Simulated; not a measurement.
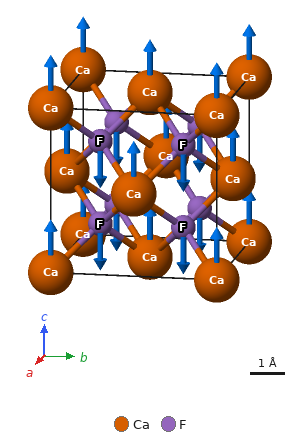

The lowest optical mode of crystalline CaF2 relaxed at 30 GPa, space group Fm-3m (No. 225), at the zone centre. The blue arrows give the relative displacements of the atoms. Style: ball-and-stick. Shown: the conventional cell (4 times the calculation's cell), slightly off an axis. Lengths and directions refer to the drawn axes.

Computed with DFT PBEsol, scalar-relativistic, plane waves, PAW.

Input
```yaml
crystal:
  lattice:
    - [0.0, 2.523974815, 2.523974815]
    - [2.523974815, 0.0, 2.523974815]
    - [2.523974815, 2.523974815, 0.0]
  atoms:
    - { symbol: Ca, position: [0.0, 0.0, 0.0] }
    - { symbol: F, position: [0.25, 0.25, 0.25] }
    - { symbol: F, position: [0.75, 0.75, 0.75] }
basis:
  ecutwfc: 420
kpoints:
  mp_grid: { grid: [8, 8, 8] }
hamiltonian:
  xc: pbesol
scf:
  occupations: { method: fixed }
output:
  eigenvalues: true
phonons:
  method: dfpt
  dielectric: true
  rigid_motions: translations
  eigenvectors: true
```

Run as
```bash
dft run input.yaml --threads 1 --pin off --max-ram 3072MiB --backend cpu --events-out ev --progress --plain --runs-dir out
```

Frequencies are those without the non-analytic (LO–TO) term.

Is this crystal at a minimum with respect to the drawn distortion?

Yes: this softest mode has a real frequency, and so have all others here. That speaks for this wave vector alone: the rest of the zone isn't judged here. This is the T₁u mode (triply degenerate; one member of the set is drawn) at 403 cm⁻¹, the lowest optical level, infrared-active by symmetry. The F sublattice moves against the Ca sublattice, along c; the kinetic energy is shared as F 51 %, Ca 49 %. Its infrared intensity is 21 (D/Å)²/amu for the set. The value is the transverse one; the longitudinal partner lies at 592 cm⁻¹.

The PBEsol phonon run behind this needed 19 s on one thread of Arm Neoverse V2, with a peak memory of 0.46 GiB. The host was shared with other jobs. The program was a development build.
